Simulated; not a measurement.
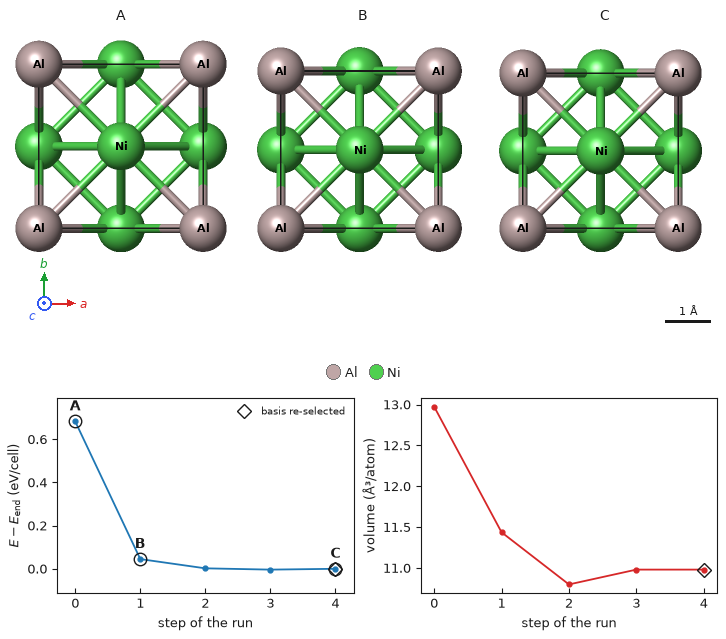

Frames of a relaxation of a crystal of AlNi$_{3}$ (a generated structure, set up in Pm-3m) (coarse preliminary run), marked on the history of the run. The picture is a ball-and-stick view of the cell of the calculation, seen along the c axis.

Case: In → Al, Pt → Ni on all its sites, cell and atoms relaxed.

These are results of DFT r2SCAN, scalar-relativistic, plane waves, PAW, not measurements.

Input
```yaml
crystal:
  lattice:
    - [3.7300668816, 0.0, 0.0]
    - [0.0, 3.7300668816, 0.0]
    - [0.0, 0.0, 3.7300668816]
  atoms:
    - { symbol: Al, position: [0.0, 0.0, 0.0] }
    - { symbol: Ni, position: [0.5, 0.5, 0.0], spin: 0.41 }
    - { symbol: Ni, position: [0.0, 0.5, 0.5], spin: 0.41 }
    - { symbol: Ni, position: [0.5, 0.0, 0.5], spin: 0.41 }
basis:
  ecutwfc: 500
kpoints:
  mp_grid: { grid: [6, 6, 6] }
hamiltonian:
  xc: r2scan
scf:
  occupations: { method: gaussian, width: 0.1 }
output:
  forces: true
  stress: true
  eigenvalues: true
  populations: true
magnetization:
  spin_polarized: true
relax:
  adjacent_minimum: "off"
  f_tol: 0.05
  max_steps: 60
  cell: { stress_tol: 0.5 }
```

Command:
```bash
dft run input.yaml --threads 1 --pin off --max-ram 2560MiB --backend cpu --events-out ev --progress --plain --runs-dir out
```

### What happens along the run?

After 3 accepted moves (4 points after the start) the energy has fallen by 0.683 eV per cell of the calculation. All forces vanish by symmetry, so only the cell relaxes. Pressure: −23.19 GPa at the start and −0.37 GPa at the end. The SCF was repeated once at an unchanged geometry on a basis and grid sized afresh for the cell, which shifted the energy by 3.8 meV per cell of the calculation at most. No atom moves by more than 0.005 Å relative to the cell. Cell: a = b = c 3.730 → 3.528 Å (−5.4 %). Volume −15.4 %. Some distances before and after: Ni2–Ni3 2.638 → 2.495 Å, Al1–Ni2 2.638 → 2.495 Å. The space group stays Pm-3m (No. 221). The run took 95 s on 1 thread of Arm Neoverse V1, with other jobs on the host, peak memory 0.5 GiB. Energy changes below include the shifts from bases selected anew. From step 0 to 1: volume −11.8 %, energy −0.638 eV per cell of the calculation. From step 1 to 4: volume −4.0 %, energy −45.0 meV per cell of the calculation.
